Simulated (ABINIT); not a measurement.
## Geometry relaxation, with input and output: MgS (part 2 of 2)

The same run, continued: MgS (Fm-3m, 2 atoms in the cell); Kohn-Sham DFT of a periodic cell, LDA, PseudoDojo NC SR LDA v0.4.1 standard, no spin polarisation (ABINIT 10.8.3); cutoff 1142.88 eV, 7×7×7 k-mesh, fermi-dirac of 0.05 eV. The structure derives from an entry of the Crystallography Open Database.

Geometry of the input (Å; fractional positions):
```
0.0000  2.6016  2.6016
2.6016  0.0000  2.6016
2.6016  2.6016  0.0000
S  0.5000  0.5000  0.5000
Mg 0.0000  0.0000  0.0000
```

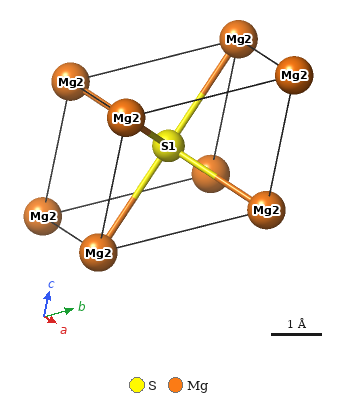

Fig. 1: The geometry at step 2 of the log (ball-and-stick view of the cell of the calculation, seen slightly off an axis; atoms are numbered from 1 in the order of the input).

**Output, continued**
```
--- !ResultsGS
iteration_state: {dtset: 1, itime: 2, icycle: 1, }
comment   : Summary of ground state results
lattice_vectors:
- [  0.0000000,   4.9005224,   4.9005224, ]
- [  4.9005224,   0.0000000,   4.9005224, ]
- [  4.9005224,   4.9005224,   0.0000000, ]
lattice_lengths: [   6.93039,    6.93039,    6.93039, ]
lattice_angles: [ 60.000,  60.000,  60.000, ] # degrees, (23, 13, 12)
lattice_volume:   2.3537327E+02
convergence: {deltae: -1.293E-12, res2:  4.671E-15, residm:  6.037E-05, diffor: null, }
etotal    :  -7.04491557E+01
entropy   :   0.00000000E+00
fermie    :   2.08602909E-01
cartesian_stress_tensor: # hartree/bohr^3
- [  8.41550920E-05,   0.00000000E+00,   0.00000000E+00, ]
- [  0.00000000E+00,   8.41550920E-05,   0.00000000E+00, ]
- [  0.00000000E+00,   0.00000000E+00,   8.41550920E-05, ]
pressure_GPa:  -2.4759E+00
xred      :
- [  5.0000E-01,   5.0000E-01,   5.0000E-01,  S]
- [  0.0000E+00,   0.0000E+00,   0.0000E+00, Mg]
cartesian_forces: # hartree/bohr
- [ -0.00000000E+00,  -0.00000000E+00,  -0.00000000E+00, ]
- [ -0.00000000E+00,  -0.00000000E+00,  -0.00000000E+00, ]
force_length_stats: {min:   0.00000000E+00, max:   0.00000000E+00, mean:   0.00000000E+00, }
...

 Integrated electronic density in atomic spheres:
 ------------------------------------------------
 Atom  Sphere_radius  Integrated_density
    1        2.00000          3.96473371
    2        2.00000          8.28061233

---OUTPUT-----------------------------------------------------------------------

 Cartesian coordinates (xcart) [bohr]
  4.90052244007835E+00  4.90052244007835E+00  4.90052244007835E+00
  0.00000000000000E+00  0.00000000000000E+00  0.00000000000000E+00
 Reduced coordinates (xred)
  5.00000000000000E-01  5.00000000000000E-01  5.00000000000000E-01
  0.00000000000000E+00  0.00000000000000E+00  0.00000000000000E+00
 Cartesian forces (fcart) [Ha/bohr]; max,rms= 0.00000E+00 0.00000E+00 (free atoms)
 -0.00000000000000E+00 -0.00000000000000E+00 -0.00000000000000E+00
 -0.00000000000000E+00 -0.00000000000000E+00 -0.00000000000000E+00
 Gradient of E wrt nuclear positions in reduced coordinates (gred)
  0.00000000000000E+00  0.00000000000000E+00  0.00000000000000E+00
  0.00000000000000E+00  0.00000000000000E+00  0.00000000000000E+00
 Scale of Primitive Cell (acell) [bohr]
  6.93038529747250E+00  6.93038529747250E+00  6.93038529747250E+00
 Real space primitive translations (rprimd) [bohr]
  0.00000000000000E+00  4.90052244007835E+00  4.90052244007835E+00
  4.90052244007835E+00  0.00000000000000E+00  4.90052244007835E+00
  4.90052244007835E+00  4.90052244007835E+00  0.00000000000000E+00
 Unitary Cell Volume (ucvol) [Bohr^3]=  2.35373270742516E+02
 Angles (23,13,12)= [degrees]
  6.00000000000000E+01  6.00000000000000E+01  6.00000000000000E+01
 Lengths [Bohr]
  6.93038529747250E+00  6.93038529747250E+00  6.93038529747250E+00
 Stress tensor in cartesian coordinates (strten) [Ha/bohr^3]
  8.41550919751166E-05  0.00000000000000E+00  0.00000000000000E+00
  0.00000000000000E+00  8.41550919751166E-05  0.00000000000000E+00
  0.00000000000000E+00  0.00000000000000E+00  8.41550919751174E-05
 Total energy (etotal) [Ha]= -7.04491556672775E+01

 Difference of energy with previous step (new-old):
           Absolute (Ha)=-2.20481E-04
           Relative     =-3.12966E-06

--- Iteration: ( 3/50) Internal Cycle: (1/1)
--------------------------------------------------------------------------------

---SELF-CONSISTENT-FIELD CONVERGENCE--------------------------------------------

--- !BeginCycle
iteration_state: {dtset: 1, itime: 3, icycle: 1, }
solver: {iscf: 7, nstep: 80, nline: 4, wfoptalg: 0, }
tolerances: {tolvrs: 1.00E-12, }
...

     iter   Etot(hartree)      deltaE(h)  residm     vres2
 ETOT  1  -70.442507734534    -7.044E+01 2.518E-04 1.248E+02
 ETOT  2  -70.449067057986    -6.559E-03 1.591E-04 3.127E+00
 ETOT  3  -70.449403356492    -3.363E-04 1.982E-04 9.553E-01
 ETOT  4  -70.449472245742    -6.889E-05 3.052E-05 8.638E-03
 ETOT  5  -70.449473048628    -8.029E-07 6.233E-05 8.596E-05
 ETOT  6  -70.449473060749    -1.212E-08 1.062E-05 2.799E-06
 ETOT  7  -70.449473061088    -3.391E-10 1.884E-05 1.188E-08
 ETOT  8  -70.449473061086     1.876E-12 3.528E-06 7.244E-11
 ETOT  9  -70.449473061086     2.274E-13 5.892E-06 2.484E-14

 At SCF step    9       vres2   =  2.48E-14 < tolvrs=  1.00E-12 =>converged.

 Cartesian components of stress tensor (hartree/bohr^3)
  sigma(1 1)= -4.72389046E-06  sigma(3 2)=  0.00000000E+00
  sigma(2 2)= -4.72389046E-06  sigma(3 1)=  0.00000000E+00
  sigma(3 3)= -4.72389046E-06  sigma(2 1)=  0.00000000E+00

--- !ResultsGS
iteration_state: {dtset: 1, itime: 3, icycle: 1, }
comment   : Summary of ground state results
lattice_vectors:
- [  0.0000000,   4.8461552,   4.8461552, ]
- [  4.8461552,   0.0000000,   4.8461552, ]
- [  4.8461552,   4.8461552,   0.0000000, ]
lattice_lengths: [   6.85350,    6.85350,    6.85350, ]
lattice_angles: [ 60.000,  60.000,  60.000, ] # degrees, (23, 13, 12)
lattice_volume:   2.2762604E+02
convergence: {deltae:  2.274E-13, res2:  2.484E-14, residm:  5.892E-06, diffor: null, }
etotal    :  -7.04494731E+01
entropy   :   0.00000000E+00
fermie    :   2.21335755E-01
cartesian_stress_tensor: # hartree/bohr^3
- [ -4.72389046E-06,   0.00000000E+00,   0.00000000E+00, ]
- [  0.00000000E+00,  -4.72389046E-06,   0.00000000E+00, ]
- [  0.00000000E+00,   0.00000000E+00,  -4.72389046E-06, ]
pressure_GPa:   1.3898E-01
xred      :
- [  5.0000E-01,   5.0000E-01,   5.0000E-01,  S]
- [  0.0000E+00,   0.0000E+00,   0.0000E+00, Mg]
cartesian_forces: # hartree/bohr
- [ -0.00000000E+00,  -0.00000000E+00,  -0.00000000E+00, ]
- [ -0.00000000E+00,  -0.00000000E+00,  -0.00000000E+00, ]
force_length_stats: {min:   0.00000000E+00, max:   0.00000000E+00, mean:   0.00000000E+00, }
...

 Integrated electronic density in atomic spheres:
 ------------------------------------------------
 Atom  Sphere_radius  Integrated_density
    1        2.00000          3.99073935
    2        2.00000          8.30159786

---OUTPUT-----------------------------------------------------------------------

 Cartesian coordinates (xcart) [bohr]
  4.84615516829053E+00  4.84615516829053E+00  4.84615516829053E+00
  0.00000000000000E+00  0.00000000000000E+00  0.00000000000000E+00
 Reduced coordinates (xred)
  5.00000000000000E-01  5.00000000000000E-01  5.00000000000000E-01
  0.00000000000000E+00  0.00000000000000E+00  0.00000000000000E+00
 Cartesian forces (fcart) [Ha/bohr]; max,rms= 0.00000E+00 0.00000E+00 (free atoms)
 -0.00000000000000E+00 -0.00000000000000E+00 -0.00000000000000E+00
 -0.00000000000000E+00 -0.00000000000000E+00 -0.00000000000000E+00
 Gradient of E wrt nuclear positions in reduced coordinates (gred)
  0.00000000000000E+00  0.00000000000000E+00  0.00000000000000E+00
  0.00000000000000E+00  0.00000000000000E+00  0.00000000000000E+00
 Scale of Primitive Cell (acell) [bohr]
  6.85349836436094E+00  6.85349836436094E+00  6.85349836436094E+00
 Real space primitive translations (rprimd) [bohr]
  0.00000000000000E+00  4.84615516829053E+00  4.84615516829053E+00
  4.84615516829053E+00  0.00000000000000E+00  4.84615516829053E+00
  4.84615516829053E+00  4.84615516829053E+00  0.00000000000000E+00
 Unitary Cell Volume (ucvol) [Bohr^3]=  2.27626039740478E+02
 Angles (23,13,12)= [degrees]
  6.00000000000000E+01  6.00000000000000E+01  6.00000000000000E+01
 Lengths [Bohr]
  6.85349836436094E+00  6.85349836436094E+00  6.85349836436094E+00
 Stress tensor in cartesian coordinates (strten) [Ha/bohr^3]
 -4.72389045731974E-06  0.00000000000000E+00  0.00000000000000E+00
  0.00000000000000E+00 -4.72389045731800E-06  0.00000000000000E+00
  0.00000000000000E+00  0.00000000000000E+00 -4.72389045731800E-06
 Total energy (etotal) [Ha]= -7.04494730610857E+01

 Difference of energy with previous step (new-old):
           Absolute (Ha)=-3.17394E-04
           Relative     =-4.50528E-06

--- Iteration: ( 4/50) Internal Cycle: (1/1)
--------------------------------------------------------------------------------

---SELF-CONSISTENT-FIELD CONVERGENCE--------------------------------------------

--- !BeginCycle
iteration_state: {dtset: 1, itime: 4, icycle: 1, }
solver: {iscf: 7, nstep: 80, nline: 4, wfoptalg: 0, }
tolerances: {tolvrs: 1.00E-12, }
...

     iter   Etot(hartree)      deltaE(h)  residm     vres2
 ETOT  1  -70.449454898347    -7.045E+01 2.394E-06 3.416E-01
 ETOT  2  -70.449472841918    -1.794E-05 5.613E-07 8.443E-03
 ETOT  3  -70.449473758804    -9.169E-07 1.184E-07 2.600E-03
 ETOT  4  -70.449473950129    -1.913E-07 1.632E-07 2.678E-05
 ETOT  5  -70.449473952696    -2.567E-09 4.029E-08 2.399E-07
 ETOT  6  -70.449473952736    -4.016E-11 5.108E-08 7.664E-09
 ETOT  7  -70.449473952732     3.567E-12 1.258E-08 1.770E-11
 ETOT  8  -70.449473952732     1.990E-13 1.625E-08 5.602E-14

 At SCF step    8       vres2   =  5.60E-14 < tolvrs=  1.00E-12 =>converged.

 Cartesian components of stress tensor (hartree/bohr^3)
  sigma(1 1)=  1.92763716E-07  sigma(3 2)=  0.00000000E+00
  sigma(2 2)=  1.92763716E-07  sigma(3 1)=  0.00000000E+00
  sigma(3 3)=  1.92763716E-07  sigma(2 1)=  0.00000000E+00

--- !ResultsGS
iteration_state: {dtset: 1, itime: 4, icycle: 1, }
comment   : Summary of ground state results
lattice_vectors:
- [  0.0000000,   4.8489546,   4.8489546, ]
- [  4.8489546,   0.0000000,   4.8489546, ]
- [  4.8489546,   4.8489546,   0.0000000, ]
lattice_lengths: [   6.85746,    6.85746,    6.85746, ]
lattice_angles: [ 60.000,  60.000,  60.000, ] # degrees, (23, 13, 12)
lattice_volume:   2.2802073E+02
convergence: {deltae:  1.990E-13, res2:  5.602E-14, residm:  1.625E-08, diffor: null, }
etotal    :  -7.04494740E+01
entropy   :   0.00000000E+00
fermie    :   2.20534856E-01
cartesian_stress_tensor: # hartree/bohr^3
- [  1.92763716E-07,   0.00000000E+00,   0.00000000E+00, ]
- [  0.00000000E+00,   1.92763716E-07,   0.00000000E+00, ]
- [  0.00000000E+00,   0.00000000E+00,   1.92763716E-07, ]
pressure_GPa:  -5.6713E-03
xred      :
- [  5.0000E-01,   5.0000E-01,   5.0000E-01,  S]
- [  0.0000E+00,   0.0000E+00,   0.0000E+00, Mg]
cartesian_forces: # hartree/bohr
- [ -0.00000000E+00,  -0.00000000E+00,  -0.00000000E+00, ]
- [ -0.00000000E+00,  -0.00000000E+00,  -0.00000000E+00, ]
force_length_stats: {min:   0.00000000E+00, max:   0.00000000E+00, mean:   0.00000000E+00, }
...

 Integrated electronic density in atomic spheres:
 ------------------------------------------------
 Atom  Sphere_radius  Integrated_density
    1        2.00000          3.99372572
    2        2.00000          8.30179070

---OUTPUT-----------------------------------------------------------------------

 Cartesian coordinates (xcart) [bohr]
  4.84895455893340E+00  4.84895455893340E+00  4.84895455893340E+00
  0.00000000000000E+00  0.00000000000000E+00  0.00000000000000E+00
 Reduced coordinates (xred)
  5.00000000000000E-01  5.00000000000000E-01  5.00000000000000E-01
  0.00000000000000E+00  0.00000000000000E+00  0.00000000000000E+00
 Cartesian forces (fcart) [Ha/bohr]; max,rms= 0.00000E+00 0.00000E+00 (free atoms)
 -0.00000000000000E+00 -0.00000000000000E+00 -0.00000000000000E+00
 -0.00000000000000E+00 -0.00000000000000E+00 -0.00000000000000E+00
 Gradient of E wrt nuclear positions in reduced coordinates (gred)
  0.00000000000000E+00  0.00000000000000E+00  0.00000000000000E+00
  0.00000000000000E+00  0.00000000000000E+00  0.00000000000000E+00
 Scale of Primitive Cell (acell) [bohr]
  6.85745730057447E+00  6.85745730057447E+00  6.85745730057447E+00
 Real space primitive translations (rprimd) [bohr]
  0.00000000000000E+00  4.84895455893340E+00  4.84895455893340E+00
  4.84895455893340E+00  0.00000000000000E+00  4.84895455893340E+00
  4.84895455893340E+00  4.84895455893340E+00  0.00000000000000E+00
 Unitary Cell Volume (ucvol) [Bohr^3]=  2.28020733477539E+02
 Angles (23,13,12)= [degrees]
  6.00000000000000E+01  6.00000000000000E+01  6.00000000000000E+01
 Lengths [Bohr]
  6.85745730057447E+00  6.85745730057447E+00  6.85745730057447E+00
 Stress tensor in cartesian coordinates (strten) [Ha/bohr^3]
  1.92763716280742E-07  0.00000000000000E+00  0.00000000000000E+00
  0.00000000000000E+00  1.92763716279874E-07  0.00000000000000E+00
  0.00000000000000E+00  0.00000000000000E+00  1.92763716279874E-07
 Total energy (etotal) [Ha]= -7.04494739527320E+01

 Difference of energy with previous step (new-old):
           Absolute (Ha)=-8.91646E-07
           Relative     =-1.26565E-08

 At Broyd/MD step   4, gradients are converged :
  max grad (force/stress) = 1.9276E-05 < tolmxf= 2.0000E-05 ha/bohr (free atoms)

================================================================================

 ----iterations are completed or convergence reached----

 Mean square residual over all n,k,spin=   67.726E-12; max=  16.253E-09
 reduced coordinates (array xred) for    2 atoms
       0.500000000000      0.500000000000      0.500000000000
       0.000000000000      0.000000000000      0.000000000000
 rms dE/dt=  0.0000E+00; max dE/dt=  0.0000E+00; dE/dt below (all hartree)
    1       0.000000000000      0.000000000000      0.000000000000
    2       0.000000000000      0.000000000000      0.000000000000

 cartesian coordinates (angstrom) at end:
    1      2.56595624755099     2.56595624755099     2.56595624755099
    2      0.00000000000000     0.00000000000000     0.00000000000000

 cartesian forces (hartree/bohr) at end:
    1     -0.00000000000000    -0.00000000000000    -0.00000000000000
    2     -0.00000000000000    -0.00000000000000    -0.00000000000000
 frms,max,avg= 0.0000000E+00 0.0000000E+00   0.000E+00  0.000E+00  0.000E+00 h/b

 cartesian forces (eV/Angstrom) at end:
    1     -0.00000000000000    -0.00000000000000    -0.00000000000000
    2     -0.00000000000000    -0.00000000000000    -0.00000000000000
 frms,max,avg= 0.0000000E+00 0.0000000E+00   0.000E+00  0.000E+00  0.000E+00 e/A
 length scales=  6.857457300574  6.857457300574  6.857457300574 bohr
              =  3.628810125743  3.628810125743  3.628810125743 angstroms
 Fermi (or HOMO) energy (hartree) =   0.22053   Average Vxc (hartree)=  -0.38264
 Eigenvalues (hartree) for nkpt=  20  k points:
 kpt#   1, nband= 12, wtk=  0.00292, kpt=  0.0000  0.0000  0.0000 (reduced coord)
  -2.55247   -1.35507   -1.35507   -1.35507   -0.30756    0.16625    0.16625    0.16625
   0.30624    0.45309    0.45309    0.45309
      occupation numbers for kpt#   1
   2.00000    2.00000    2.00000    2.00000    2.00000    2.00000    2.00000    2.00000
   0.00000    0.00000    0.00000    0.00000
 prteigrs : prtvol=0 or 1, do not print more k-points.

--- !EnergyTerms
iteration_state     : {dtset: 1, itime: 4, icycle: 1, }
comment             : Components of total free energy in Hartree
kinetic             :  3.77797471976105E+01
hartree             :  2.18706562112390E+01
xc                  : -1.09395762159483E+01
Ewald energy        : -3.88902999137969E+01
psp_core            :  1.25475575698807E+00
local_psp           : -6.48915422786429E+01
non_local_psp       : -1.66332147101814E+01
internal            : -7.04494739527320E+01
'-kT*entropy'       : -2.32237337211212E-16
total_energy        : -7.04494739527320E+01
total_energy_eV     : -1.91702784655397E+03
band_energy         : -1.32603651572590E+01
...

 Cartesian components of stress tensor (hartree/bohr^3)
  sigma(1 1)=  1.92763716E-07  sigma(3 2)=  0.00000000E+00
  sigma(2 2)=  1.92763716E-07  sigma(3 1)=  0.00000000E+00
  sigma(3 3)=  1.92763716E-07  sigma(2 1)=  0.00000000E+00

-Cartesian components of stress tensor (GPa)         [Pressure= -5.6713E-03 GPa]
- sigma(1 1)=  5.67130433E-03  sigma(3 2)=  0.00000000E+00
- sigma(2 2)=  5.67130433E-03  sigma(3 1)=  0.00000000E+00
- sigma(3 3)=  5.67130433E-03  sigma(2 1)=  0.00000000E+00

== END DATASET(S) ==============================================================
================================================================================

 -outvars: echo values of variables after computation  --------
            acell      6.8574573006E+00  6.8574573006E+00  6.8574573006E+00 Bohr
           etotal     -7.0449473953E+01
            fcart     -0.0000000000E+00 -0.0000000000E+00 -0.0000000000E+00
                      -0.0000000000E+00 -0.0000000000E+00 -0.0000000000E+00
            rprim      0.0000000000E+00  7.0710678119E-01  7.0710678119E-01
                       7.0710678119E-01  0.0000000000E+00  7.0710678119E-01
                       7.0710678119E-01  7.0710678119E-01  0.0000000000E+00
           strten      1.9276371628E-07  1.9276371628E-07  1.9276371628E-07
                       0.0000000000E+00  0.0000000000E+00  0.0000000000E+00
           xangst      2.5659562476E+00  2.5659562476E+00  2.5659562476E+00
                       0.0000000000E+00  0.0000000000E+00  0.0000000000E+00
             xred      5.0000000000E-01  5.0000000000E-01  5.0000000000E-01
                       0.0000000000E+00  0.0000000000E+00  0.0000000000E+00
 Calculation completed.
```

**Trajectory as extended XYZ (Å, eV, eV/Å), 4 frames, from step=0 to step=3**
```
2
Lattice="0.0000 2.6016 2.6016 2.6016 0.0000 2.6016 2.6016 2.6016 0.0000" Properties=species:S:1:pos:R:3:forces:R:3 step=0 energy=-1917.01319
S     2.6016    2.6016    2.6016    0.0000   0.0000   0.0000
Mg    0.0000    0.0000    0.0000    0.0000   0.0000   0.0000
2
Lattice="0.0000 2.5932 2.5932 2.5932 0.0000 2.5932 2.5932 2.5932 0.0000" Properties=species:S:1:pos:R:3:forces:R:3 step=1 energy=-1917.01919
S     2.5932    2.5932    2.5932    0.0000   0.0000   0.0000
Mg    0.0000    0.0000    0.0000    0.0000   0.0000   0.0000
2
Lattice="0.0000 2.5645 2.5645 2.5645 0.0000 2.5645 2.5645 2.5645 0.0000" Properties=species:S:1:pos:R:3:forces:R:3 step=2 energy=-1917.02782
S     2.5645    2.5645    2.5645    0.0000   0.0000   0.0000
Mg    0.0000    0.0000    0.0000    0.0000   0.0000   0.0000
2
Lattice="0.0000 2.5660 2.5660 2.5660 0.0000 2.5660 2.5660 2.5660 0.0000" Properties=species:S:1:pos:R:3:forces:R:3 step=3 energy=-1917.02785
S     2.5660    2.5660    2.5660    0.0000   0.0000   0.0000
Mg    0.0000    0.0000    0.0000    0.0000   0.0000   0.0000
```

**Summary**

```json
{"quantity": "outcome", "value": "converged"}
{"quantity": "space group (tolerance 0.01 Å)", "value": "Fm-3m (225)"}
{"quantity": "electrons treated", "value": "16"}
{"quantity": "free energy", "value": "−1917.0278 eV"}
{"quantity": "Fermi energy", "value": "6.001 eV"}
{"quantity": "gap on the k-point mesh", "value": "2.87 eV"}
{"quantity": "pressure", "value": "−0.01 GPa"}
{"quantity": "final volume", "value": "33.79 Å³"}
{"quantity": "largest force (length of the vector) at the end", "value": "under 0.001 eV/Å"}
{"quantity": "final cell", "value": "a = 3.629 Å, b = 3.629 Å, c = 3.629 Å, α = 60.00°, β = 60.00°, γ = 60.00°"}
{"quantity": "hardware", "value": "4 threads of AMD EPYC (Zen 5), 128 GiB of memory available, shared host"}
{"quantity": "wall time", "value": "16 s (CPU time 64 s)"}
{"quantity": "peak memory", "value": "0.32 GiB"}
```
